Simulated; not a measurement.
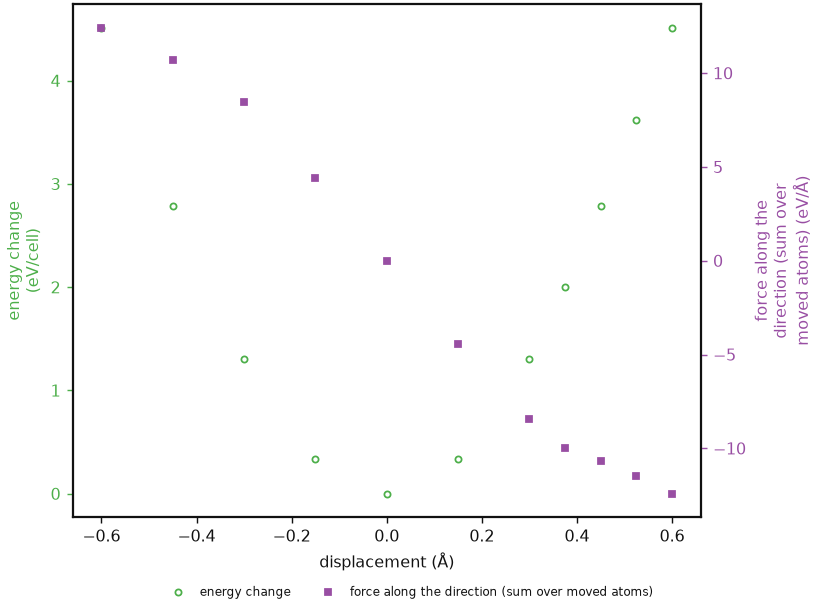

Computed with an electronic-structure code: one atom of a crystal moved along a line, all else fixed, by plane-wave density functional theory with PAW datasets, free energies less that of the undisturbed cell; scalar-relativistic. Level: PBEsol, no spin polarisation.

- wave cutoff: 420 eV
- k mesh: 12×12×2
- occupations: Gaussian
- smearing width: 0.05 eV
- k shift: (0, 0, 0) (mesh steps)
- start: relaxed
- moved atom: 1
- direction: (0, 0, 1) (Cartesian unit vector)

Structure:
```xyz
3
Lattice="3.2703 0.0000 0.0000 -1.6351 2.8321 0.0000 0.0000 0.0000 16.6612" Properties=species:S:1:pos:R:3 pbc="T T T"
W     0.0000    0.0000    0.0000
Se    0.0000    1.8881    1.6728
Se    0.0000    1.8881   14.9884
```

Figure. Energy change and force along the direction (sum over moved atoms) against displacement for WSe₂, space group P-6m2 (No. 187).

The points at displacement −0.45, −0.15, 0.3 and 0.6 follow from computed ones by symmetry.

The energy rises on both sides of the starting structure, which is therefore the lowest of these points. The energy change is 4.51 eV/cell at displacement −0.600 Å and 4.51 eV/cell at 0.600 Å; the lowest computed point is at displacement 0.000 Å (0.00 eV/cell), in a single well. The force along the direction (sum over moved atoms) falls from 12.4 eV/Å at displacement −0.600 Å to −12.4 eV/Å at 0.600 Å, and changes sign near 0.00 Å.

Note: gap closes along the scan on a mesh chosen for the insulator.

Time and hardware: 7 of the runs behind this (PBEsol single point; inputs of 3 atoms) needed 8.9 to 26 s of wall time each (median 24 s), on 1 to 2 threads of Arm Neoverse V2 or Intel Xeon at 2.5 GHz (Skylake/Cascade Lake). Launch command of the longest: `dft run input.yaml --threads 1 --pin off --max-ram 2560MiB --backend cpu --events-out ev --progress --plain --runs-dir out`. The hosts were shared, and the program was a development build.
